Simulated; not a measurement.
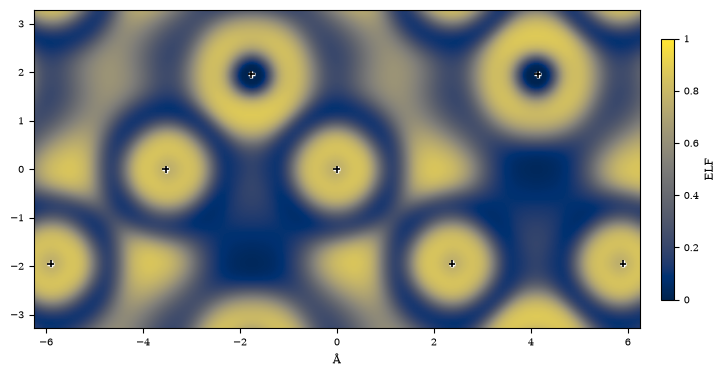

The ELF on a plane through atoms (crosses mark nuclei in the plane).

Method: DFT PBE, scalar-relativistic, plane waves, PAW.

Candidates:
A. Ni, a = 3.52 Å, b = 3.52 Å, c = 3.52 Å, α = 90.00°, β = 90.00°, γ = 90.00°. Space group Fm-3m; spin-polarised.
B. Hf2S, a = 3.39 Å, b = 3.39 Å, c = 11.81 Å, α = 90.00°, β = 90.00°, γ = 120.00°. Space group P6₃/mmc; a cell that goes back to a database of computed crystals (as listed there, or changed since), not necessarily the ambient phase.

Which system is this?

Answer. Candidate B: Hf2S on the (110) plane of the conventional cell, which holds Hf and S. Hf–S (2.63 Å): the ELF peaks at about 0.85 in the valence shell of S, 0.8 Å from its nucleus, and is about 0.30 at the midpoint: no localised pair shows between them. Hf–Hf (3.08 Å): the ELF is about 0.25 at the midpoint (no shared electron pair shows on this line).

Wall time of the runs: PBE single point (6 atoms), 37 s on 2 threads of Intel Xeon at 2.7 GHz; PBE cell relaxation, 47 s on one thread of Arm Neoverse N1. This isn't a like-for-like benchmark. The hosts were shared with other jobs. The program was a development build.
